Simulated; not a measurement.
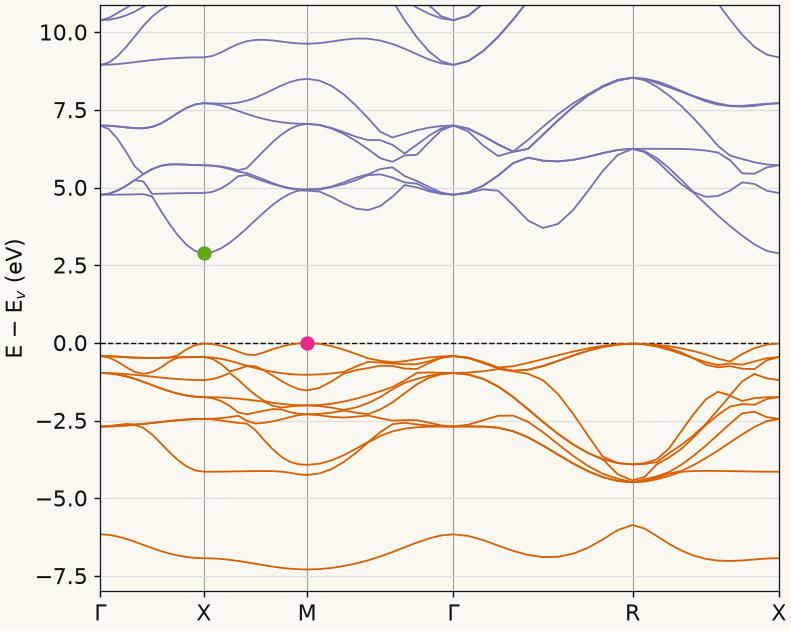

Band structure of cubic perovskite-type HfPbO$_{3}$, space group Pm-3m, 5 atoms in the cell (cubic a = 4.155 Å). Computed with an electronic-structure code: r2SCAN, all-electron LAPW, no spin polarisation, no spin-orbit coupling, 7×7×7 k mesh, Fermi-Dirac smearing of 0.05 eV. Energies are counted from the top of the valence band.

The material is gapped. The gap along this path is 2.88 eV, from the valence-band top at M to the conduction-band bottom at X; the smallest direct gap, at X, is only slightly larger at 2.90 eV. At X the top valence band lies only 0.02 eV lower. The top valence level at M is a single band, not degenerate (spin aside). The top valence band spans 0.8 eV and the lowest conduction band 3.4 eV. The direct gaps are 5.19 eV at Γ, 4.90 eV at M and 6.27 eV at R.

Spin-orbit coupling is left out, which matters for Pb and Hf. HfPbO3 is cubic only at high temperature; at room temperature it is distorted.

The r2SCAN band structure behind this (5 atoms in its input) needed 25 s of wall time on 4 threads of Arm Neoverse V2, with a peak memory of 0.73 GiB. The host was shared with other jobs. The program was a development build.
